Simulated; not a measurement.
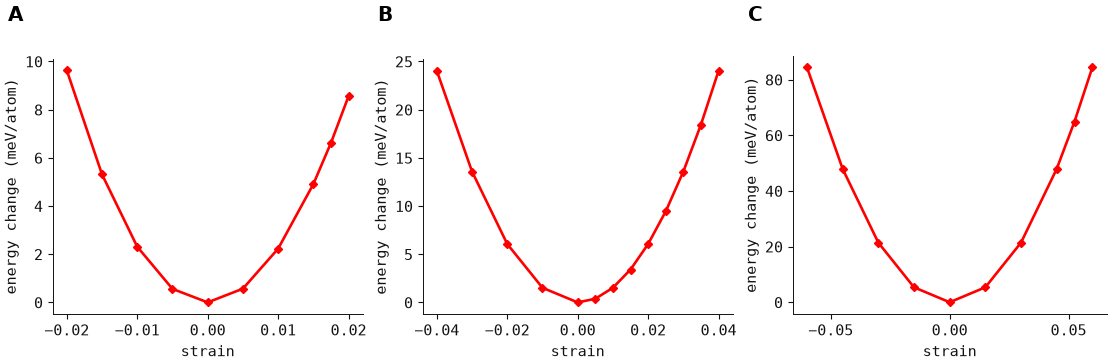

Each panel shows the energy change against strain for one of these solids: ScAl₃, Pm-3m (No. 221), 17.3 Å³/atom, strain pattern [1, -1, 0, 0, 0, 0]; Si₂Mo, I4/mmm (No. 139), 13.6 Å³/atom, strain pattern [1, -1, 0, 0, 0, 0]; ZnS, P6_3mc (No. 186), 20.2 Å³/atom, strain pattern [1, 1, 0, 0, 0, 0].

Computed with an electronic-structure code: homogeneous strain of a crystal along one Voigt pattern with engineering shear, fractional coordinates fixed, by plane-wave density functional theory with PAW datasets, free energies less that of the undisturbed cell, pressure positive in compression; scalar-relativistic. Level: PBE, no spin polarisation.

**Which panel belongs to which solid?**

A is ZnS (energy change from 0.00 meV/atom to 9.63 meV/atom); B is ScAl₃ (energy change from 0.00 meV/atom to 24.03 meV/atom); C is Si₂Mo (energy change from 0.00 meV/atom to 84.40 meV/atom).

Timing: 24 of the runs behind this (PBE single point; inputs of 3 to 4 atoms) needed 4.2 to 39 s of wall time each (median 15 s), on one thread of Arm Neoverse V2. The hosts were shared, so the times are rough. The program was a development build.
